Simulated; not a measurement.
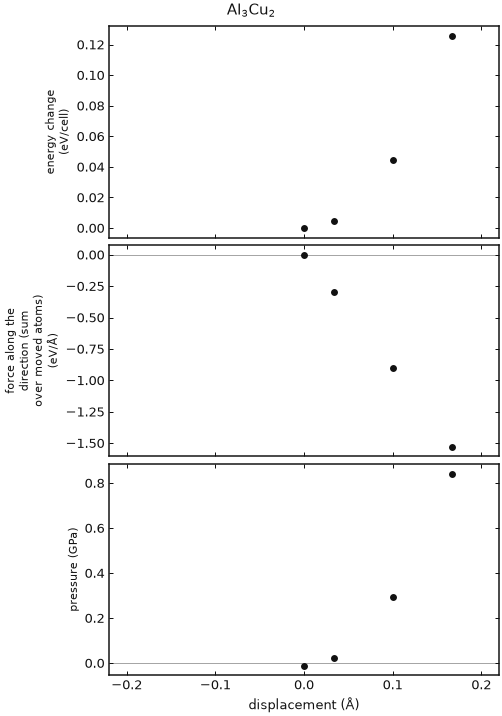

Plotted: energy change, force along the direction (sum over moved atoms) and pressure against displacement for Al₃Cu₂, space group P-3m1 (No. 164).

The given structure:
```
CELL_PARAMETERS angstrom
4.09859 0.00000 0.00000
-2.04929 3.54948 0.00000
0.00000 0.00000 4.98210
ATOMIC_POSITIONS crystal
Al 0.00000 0.00000 0.00000
Al 0.33333 0.66667 0.35151
Al 0.66667 0.33333 0.64849
Cu 0.33333 0.66667 0.84229
Cu 0.66667 0.33333 0.15771
```

Method: one atom of a crystal moved along a line, all else fixed, by plane-wave density functional theory with PAW datasets, free energies less that of the undisturbed cell, pressure positive in compression; scalar-relativistic. Level: PBEsol, no spin polarisation.

- wave cutoff: 420 eV
- k mesh: 12×12×10
- occupations: Gaussian
- smearing width: 0.15 eV
- k shift: (0, 0, 0) (mesh steps)
- start: relaxed
- moved atom: 1
- direction: (0.7071, 0.7071, 0) (Cartesian unit vector)

The points at displacement −0.1333, 0.0667 and 0.2 follow from computed ones by symmetry.

The points at displacement −0.2000 Å, −0.1333 Å, −0.0667 Å, 0.0667 Å, 0.1333 Å and 0.2000 Å are left out of the plot. What values does the calculation give there?

| displacement (Å) | energy change (eV/cell) | force along the direction (sum over moved atoms) (eV/Å) | pressure (GPa) |
| --- | --- | --- | --- |
| −0.2000 | 0.1821 | 1.86 | 1.220 |
| −0.1333 | 0.0800 | 1.21 | 0.532 |
| −0.0667 | 0.0199 | 0.60 | 0.124 |
| 0.0667 | 0.0199 | −0.60 | 0.124 |
| 0.1333 | 0.0800 | −1.21 | 0.532 |
| 0.2000 | 0.1821 | −1.86 | 1.220 |

Time and hardware: 7 of the runs behind this (PBEsol single point; inputs of 5 atoms) took 7.8 to 54 s of wall time each (median 50 s), on one thread of AMD EPYC 9R45 (Zen 5). Launch command: `dft run input.yaml --threads 1 --pin off --max-ram 2560MiB --backend cpu --events-out ev --progress --plain --runs-dir out`. The hosts were shared, so the times are rough. The program was a development build.
